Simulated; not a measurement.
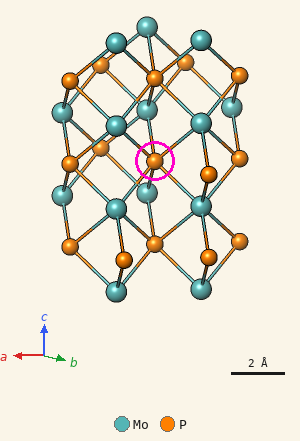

Perfect MoP. The picture is a ball-and-stick view of the atoms within 5.2 Å of one point, in a slice 5.0 Å thick across the line of sight, seen from a free direction.

Method: DFT PBE, scalar-relativistic, plane waves, PAW. Set-up: plane-wave cutoff 420 eV; k-point mesh 4 × 5 × 5; occupations gaussian; smearing width 0.1 eV; mesh shifted by (0.5, 0, 0); no spin polarisation. The cell is small and the k-mesh coarse, so the numbers are rough. The axes drawn are those of the host's conventional cell.

A phosphorus atom is replaced by nitrogen at the ringed place, in charge state 0. The supercell has 16 sites, and the atoms are relaxed at the host's cell.

Q: How do the neighbours respond?

A: In the host the P atom has 6 Mo at 2.46 Å; the N atom ends with 6 Mo at 2.37 Å. Of the host's atoms, a molybdenum atom moves furthest from its site, by 0.09 Å. Relaxing the atoms from the host's sites lowers the energy by 0.37 eV. At a tolerance of 0.02 Å the relaxed supercell has space group P-6m2.

The relaxed defect, seen from the same direction:

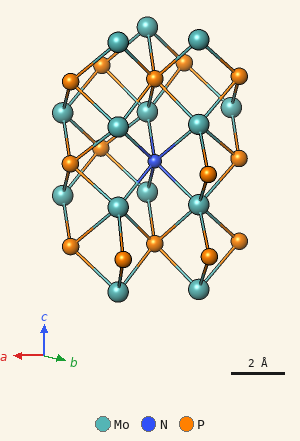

Wall-clock times with 16 atoms in the input, where recorded: PBE single point, 3.5 s; PBE relaxation, 26 s. They ran on 4 threads of AMD EPYC 7B13 (Zen 3). Each time covers all that its run computed. The machines were shared, and the program was a development build.
